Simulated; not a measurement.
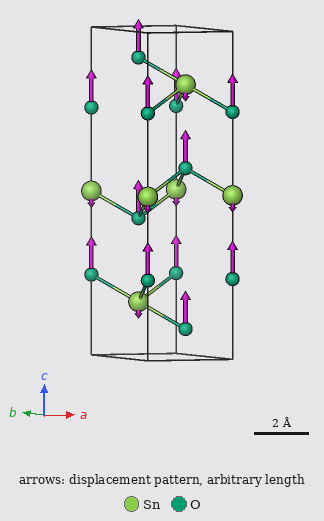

The lowest optical mode of a crystal of SnO$_{2}$, space group R-3m (No. 166), at the zone centre. The purple arrows give the relative displacements of the atoms. A ball-and-stick model of the conventional cell (3 times the calculation's cell), seen from a free direction. Lengths and directions refer to the drawn axes.

Computed with an electronic-structure code, DFT LDA, scalar-relativistic, plane waves, PAW.

Input file:
```yaml
crystal:
  lattice:
    - [1.6039156912, 0.9260211561, 4.0813809099]
    - [-1.6039156912, 0.9260211561, 4.0813809099]
    - [0.0, -1.8520423121, 4.0813809099]
  atoms:
    - { symbol: Sn, position: [0.5, 0.5, 0.5] }
    - { symbol: O, position: [0.2451905455, 0.2451905455, 0.2451905455] }
    - { symbol: O, position: [0.7548094545, 0.7548094545, 0.7548094545] }
basis:
  ecutwfc: 420
kpoints:
  mp_grid: { grid: [12, 12, 12] }
hamiltonian:
  xc: lda
scf:
  occupations: { method: gaussian, width: 0.05 }
output:
  eigenvalues: true
phonons:
  method: fd
  supercell: [1, 1, 1]
  amplitude: 0.02
  eigenvectors: true
  dielectric: false
```

Command:
```bash
dft run input.yaml --threads 2 --pin off --max-ram 5120MiB --backend cpu --events-out ev --progress --plain --runs-dir out
```

Frequencies are those without the non-analytic (LO–TO) term.

Q: Is this crystal at a minimum with respect to the drawn distortion?

A: Yes: this softest mode has a real frequency, and so have all others here. That speaks for this wave vector alone: the rest of the zone isn't judged here. This is the A₂u mode at 50.9 meV, the lowest optical level, infrared-active by symmetry. The O sublattice moves against the Sn sublattice, along c; the kinetic energy is shared as O 79 %, Sn 21 %.

Run time: the LDA phonon run behind this needed 37 s (wall time) on 2 threads of Arm Neoverse V2, with a peak memory of 0.61 GiB. The host was shared with other jobs. The program was a development build.
